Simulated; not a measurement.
TaSe2 (space group R3m, No. 160). Coordinates: the input geometry of an electronic-structure calculation (not necessarily at equilibrium).

```
Ta Se
1.0
     3.47181    0.00000    0.00000
    -1.73590    3.00667    0.00000
     0.00000    0.00000   20.21780
Ta Se
3 6
Cartesian
  1.7359 1.0022 6.7380
  0.0000 2.0044 13.4773
  0.0000 0.0000 20.2165
  1.7359 1.0022 1.6624
  0.0000 2.0044 5.0714
  0.0000 2.0044 8.4017
  0.0000 0.0000 11.8107
  0.0000 0.0000 15.1409
  1.7359 1.0022 18.5499
```

Bonds are taken as Se–Ta below 2.9 Å; no other contact counts. The graph is simplified in the usual way: terminal and isolated atoms are pruned, two-connected atoms become edges.

Derive the underlying net.

The result is a binodal (3,6)-connected, two-periodic (layers) net: Se is a 3-connected node; Ta is a 6-connected node, in the ratio 2:1. It is the net of the trigonal-prismatic layers of 2H-MoS2. The layers lie parallel to (001).

```tsv
node	links	point symbol	coordination sequence
Se	3	4³	3 13 9 24 15
Ta	6	4³·6¹²	6 6 18 12 30
```

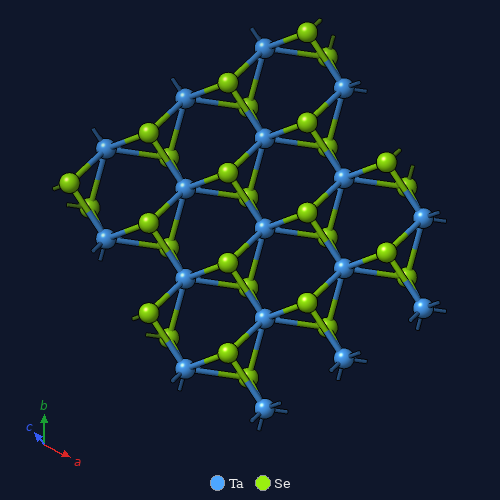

Nodes are coloured by element. One layer is drawn. Short stubs are edges that leave the cut-out.

Cost: the PBEsol cell relaxation behind this (3 atoms in its input) was stopped at its time limit after 15 min of wall time on one thread (processor not recorded). The program was a development build.
